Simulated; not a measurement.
# Single-point calculation, with input and output: MnAu$_{2}$ (part 2 of 2)

The same run, continued: MnAu$_{2}$ (I4/mmm, 3 atoms in the cell); DFT, PBE+U, PAW with the program's default frozen-core files, scalar-relativistic, Ueff = 4.5 eV on Mn d, spin-polarised; cutoff 420 eV, 14×14×14 k-mesh, Fermi–Dirac smearing of 0.05 eV, collinear spins. The structure derives from an entry of the Crystallography Open Database. It belongs to a series of runs on one base structure; here: U = 4.5 eV on Mn d, PAW files.

Geometry of the input (Å; fractional positions):
```
-1.6815  1.6815  4.2960
1.6815  -1.6815  4.2960
1.6815  1.6815  -4.2960
Mn 0.0000  0.0000  0.0000
Au 0.3500  0.3500  -0.0000
Au 0.6500  0.6500  0.0000
```

### Output, continued
```
  k-point 1 ↑: bands = ["-86.4601", "-86.4437", "-62.7800", "-38.0732", "-37.8973", "-37.8950", "-37.8674", "-37.8648", "-37.8119", "-31.5430", "-31.5033", "-31.5031", "9.6801", "12.3562", "12.8907", "13.1572", "13.3472", "13.4806", "14.0052", "14.0335", "14.3916", "14.5868", "14.8313", "15.1156", "15.1963", "15.8986", "16.1836", "16.3490", "21.2923", "22.5883", "27.1008", "27.1685", "27.6296", "28.3491", "31.5744"]
  k-point 2 ↑: bands = ["-86.4597", "-86.4447", "-62.7797", "-38.0703", "-37.9007", "-37.8919", "-37.8764", "-37.8661", "-37.8119", "-31.5425", "-31.5055", "-31.5047", "10.1362", "12.4658", "12.8053", "13.0725", "13.2296", "13.3402", "14.1400", "14.2080", "14.2715", "14.3690", "14.9037", "15.1654", "15.2598", "15.8435", "16.3228", "16.6396", "21.8912", "22.9581", "25.3495", "25.7734", "26.5297", "27.3085", "33.1329"]
  k-point 243 ↓: bands = ["-86.4085", "-86.4044", "-58.0529", "-37.9673", "-37.8619", "-37.8619", "-37.8132", "-37.7898", "-37.7898", "-26.8794", "-26.8760", "-26.8760", "11.8710", "12.2991", "12.7426", "13.0366", "13.9515", "13.9515", "14.9900", "15.1618", "15.6693", "16.4558", "16.4558", "17.1661", "21.8943", "22.2789", "22.2789", "22.3471", "22.4059", "24.3719", "24.3719", "30.0118", "30.1378", "32.7498", "33.4790"]
Occupation matrices written to [file]
--- Löwdin populations: 3 sites ---
  site symbol       q [e]    m [muB]
     0     Mn     14.3613     4.5279
     1     Au     18.9888     0.0112
     2     Au     18.9888     0.0112
  spilling = 0.012475 (of n_electrons = 53.000000)
--- Occupation matrices: 3 shells (run DFT+U table (all-electron-ortho-atomic); ε = 3.45e-4) ---
  Mn0 d_3D: site group D4h (4/mmm)
  Mn0 d_3D up     Tr n = 4.9454  λ = 0.978 0.988 0.988 0.993 0.998  [xy 1.00 B2g(1.00) | 2× xz 0.50 Eg(1.00) | z2 1.00 A1g(1.00) | x2-y2 1.00 B1g(1.00)]
  Mn0 d_3D dn     Tr n = 0.4497  λ = 0.039 0.081 0.084 0.084 0.163  [x2-y2 1.00 B1g(1.00) | z2 1.00 A1g(1.00) | 2× xz 0.50 Eg(1.00) | xy 1.00 B2g(1.00)]
  Au1 d_5D: site group C4v (4mm)
  Au1 d_5D up     Tr n = 4.8989  λ = 0.971 0.976 0.979 0.979 0.993  [xy 1.00 B2(1.00) | z2 1.00 A1(1.00) | 2× xz 0.50 E(1.00) | x2-y2 1.00 B1(1.00)]
  Au1 d_5D dn     Tr n = 4.8338  λ = 0.960 0.965 0.965 0.965 0.979  [xy 1.00 B2(1.00) | 3× z2 0.33 E(0.67) | x2-y2 1.00 B1(1.00)]
  Au2 d_5D: site group C4v (4mm)
  Au2 d_5D up     Tr n = 4.8989  λ = 0.971 0.976 0.979 0.979 0.993  [xy 1.00 B2(1.00) | z2 1.00 A1(1.00) | 2× xz 0.50 E(1.00) | x2-y2 1.00 B1(1.00)]
  Au2 d_5D dn     Tr n = 4.8338  λ = 0.960 0.965 0.965 0.965 0.979  [xy 1.00 B2(1.00) | 3× z2 0.33 E(0.67) | x2-y2 1.00 B1(1.00)]
  Tr n, λ and their labels are of the run-group-symmetrised matrices; stabiliser: 16 of 32 elements of G0×{1,Θ} (closed), max defect 2.5e-15 at τ = 7.3e-5
```

### File occupations.tsv
```
# site	symbol	l	channel	k	occupation	cluster	real_ylm_label	real_ylm_weight	cubic_label	cubic_weight	pseudocubic_irrep	site_irrep	w_site_irrep	cell_site_irrep	w_cell_site_irrep
# projection_atom_Mn: [Ne] 3s2 3p6 3d5 4s2
# projection_atom_Au: [Kr 4d10 4f14] 5s2 5p6 5d10 6s1
# site_irrep/w_site_irrep = the cluster's dominant irrep under the shell's site group (Mulliken, in the setting of the per-shell frame z, x; double-valued rows on a spinor block under rep=spin_orbital) and its weight, the cluster's purity; - without a site group
# cell_site_irrep/w_cell_site_irrep = the same under the site's group on the run's cell, the crystal's operations that keep its lattice, with its own per-shell comment where it differs; - as there, and where that group is no smaller or either group is refused
# per-shell comment: orbit = the lowest-index site symmetry-equivalent to the shell's (equal orbit: frames transported one onto the other, site_irrep comparable row by row); site group = Schoenflies (Hermann-Mauguin) with its order |G| and the Cartesian reference frame z, x its Mulliken setting refers to; rep = the representation it acts by
# run-wide comments: labels = the matrices that occupation, Tr n and the labels are of; stabiliser = how many of the operations of the cell's group, counted once without and once with time reversal, leave the matrices, ahead of any post-hoc average, as they are within tolerance, on spinors without spin-orbit coupling up to a turn of all spins (closed: these form a group); max_defect = the most by which one of these changes a shell's matrix (Frobenius norm, both spins together: an unpolarised matrix counts once for each spin)
# basis = run DFT+U table (all-electron-ortho-atomic)
# labels = run-group-symmetrised matrices
# epsilon = 3.445751e-4 provisional = false under_converged = false
# stabiliser = 16/32 closed max_defect = 2.546013e-15 tolerance = 7.309542e-5
# site 0 Mn l=2_3D: orbit=0, site group D4h (4/mmm), |G|=16, z=[0.000000, 0.000000, 1.000000], x=[0.000000, 1.000000, 0.000000], rep=spin
0	Mn	2_3D	up	0	0.978211	0	xy	1.0000	xy	1.0000	-	B2g	1.0000	-	-
0	Mn	2_3D	up	1	0.988461	1	xz	0.5000	xz	0.5000	-	Eg	1.0000	-	-
0	Mn	2_3D	up	2	0.988461	1	xz	0.5000	xz	0.5000	-	Eg	1.0000	-	-
0	Mn	2_3D	up	3	0.992584	2	z2	1.0000	z2	1.0000	-	A1g	1.0000	-	-
0	Mn	2_3D	up	4	0.997703	3	x2-y2	1.0000	x2-y2	1.0000	-	B1g	1.0000	-	-
# Tr n = 4.945420
0	Mn	2_3D	dn	0	0.038894	0	x2-y2	1.0000	x2-y2	1.0000	-	B1g	1.0000	-	-
0	Mn	2_3D	dn	1	0.080624	1	z2	1.0000	z2	1.0000	-	A1g	1.0000	-	-
0	Mn	2_3D	dn	2	0.083645	2	xz	0.5000	xz	0.5000	-	Eg	1.0000	-	-
0	Mn	2_3D	dn	3	0.083645	2	xz	0.5000	xz	0.5000	-	Eg	1.0000	-	-
0	Mn	2_3D	dn	4	0.162851	3	xy	1.0000	xy	1.0000	-	B2g	1.0000	-	-
# Tr n = 0.449661
# site 1 Au l=2_5D: orbit=1, site group C4v (4mm), |G|=8, z=[0.000000, 0.000000, 1.000000], x=[0.000000, 1.000000, 0.000000], rep=spin
1	Au	2_5D	up	0	0.970971	0	xy	1.0000	xy	1.0000	-	B2	1.0000	-	-
1	Au	2_5D	up	1	0.975832	1	z2	1.0000	z2	1.0000	-	A1	1.0000	-	-
1	Au	2_5D	up	2	0.979371	2	xz	0.5000	xz	0.5000	-	E	1.0000	-	-
1	Au	2_5D	up	3	0.979371	2	xz	0.5000	xz	0.5000	-	E	1.0000	-	-
1	Au	2_5D	up	4	0.993400	3	x2-y2	1.0000	x2-y2	1.0000	-	B1	1.0000	-	-
# Tr n = 4.898945
1	Au	2_5D	dn	0	0.960049	0	xy	1.0000	xy	1.0000	-	B2	1.0000	-	-
1	Au	2_5D	dn	1	0.964665	1	z2	0.3333	z2	0.3333	-	E	0.6667	-	-
1	Au	2_5D	dn	2	0.964965	1	z2	0.3333	z2	0.3333	-	E	0.6667	-	-
1	Au	2_5D	dn	3	0.964965	1	z2	0.3333	z2	0.3333	-	E	0.6667	-	-
1	Au	2_5D	dn	4	0.979191	2	x2-y2	1.0000	x2-y2	1.0000	-	B1	1.0000	-	-
# Tr n = 4.833836
# site 2 Au l=2_5D: orbit=1, site group C4v (4mm), |G|=8, z=[0.000000, 0.000000, -1.000000], x=[0.000000, -1.000000, 0.000000], rep=spin
2	Au	2_5D	up	0	0.970971	0	xy	1.0000	xy	1.0000	-	B2	1.0000	-	-
2	Au	2_5D	up	1	0.975832	1	z2	1.0000	z2	1.0000	-	A1	1.0000	-	-
2	Au	2_5D	up	2	0.979371	2	xz	0.5000	xz	0.5000	-	E	1.0000	-	-
2	Au	2_5D	up	3	0.979371	2	xz	0.5000	xz	0.5000	-	E	1.0000	-	-
2	Au	2_5D	up	4	0.993400	3	x2-y2	1.0000	x2-y2	1.0000	-	B1	1.0000	-	-
# Tr n = 4.898945
2	Au	2_5D	dn	0	0.960049	0	xy	1.0000	xy	1.0000	-	B2	1.0000	-	-
2	Au	2_5D	dn	1	0.964665	1	z2	0.3333	z2	0.3333	-	E	0.6667	-	-
2	Au	2_5D	dn	2	0.964965	1	z2	0.3333	z2	0.3333	-	E	0.6667	-	-
2	Au	2_5D	dn	3	0.964965	1	z2	0.3333	z2	0.3333	-	E	0.6667	-	-
2	Au	2_5D	dn	4	0.979191	2	x2-y2	1.0000	x2-y2	1.0000	-	B1	1.0000	-	-
# Tr n = 4.833836
```

### File populations.tsv
```
# site	symbol	l	j	q_up	q_dn
# orbitals = lowdin
# n_electrons = 53.000000
# spilling = 0.012475
# projection_atom_Mn: [Ne] 3s2 3p6 3d5 4s2
# projection_atom_Au: [Kr 4d10 4f14] 5s2 5p6 5d10 6s1
0	Mn	0_3S	-	0.999697	0.999789
0	Mn	0_4S	-	0.498882	0.448508
0	Mn	1_3P	-	2.999561	2.999477
0	Mn	2_3D	-	4.946455	0.468889
1	Au	0_5S	-	0.996394	0.996126
1	Au	0_6S	-	0.605807	0.667081
1	Au	1_5P	-	2.998670	2.997639
1	Au	2_5D	-	4.899104	4.827969
2	Au	0_5S	-	0.996394	0.996126
2	Au	0_6S	-	0.605807	0.667081
2	Au	1_5P	-	2.998670	2.997639
2	Au	2_5D	-	4.899104	4.827969
```

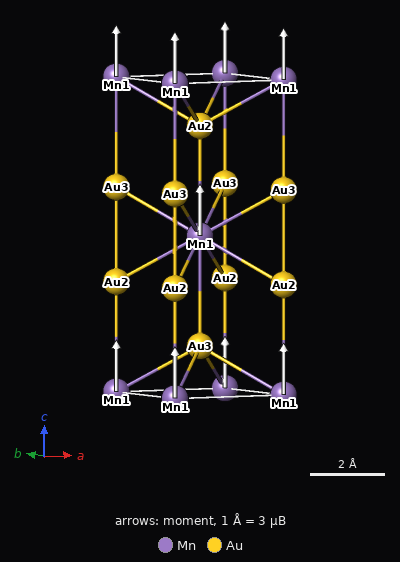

Magnetic moments of the sites as white arrows (ball-and-stick view of the cell 2 times as large as that of the calculation, set on its symmetry axes, seen at an oblique angle; atoms are numbered from 1 in the order of the input); small moments hardly show. The run is collinear, so the axis drawn is arbitrary. Site moments: Mn1 (4.32 μB). They are counted near the atoms and needn't add up to the moment of the cell.

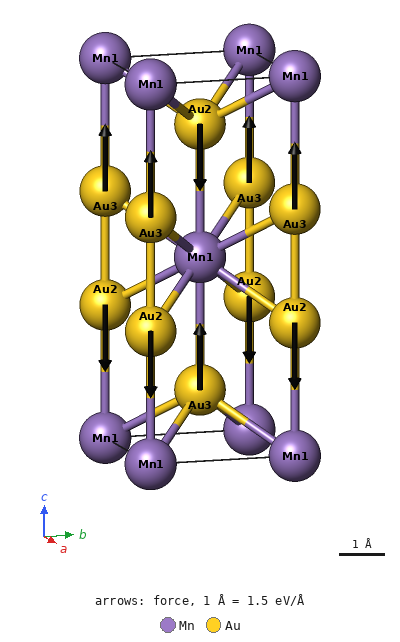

Forces on the atoms as black arrows (ball-and-stick view of the cell 2 times as large as that of the calculation, set on its symmetry axes, seen slightly off an axis; atoms are numbered from 1 in the order of the input). The largest act on Au2, Au3 (2.29 eV/Å). The geometry is not a stationary point of this energy.

Cost: the run behind this (3 atoms in its input) took 47 s (wall time) on 2 threads of Arm Neoverse V1, with a peak memory of 1 GiB. The command was `dft run input.yaml --threads 2 --pin off --max-ram 6144MiB --backend cpu --events-out ev --progress --plain --runs-dir out`. The host was shared, and the program was a development build.
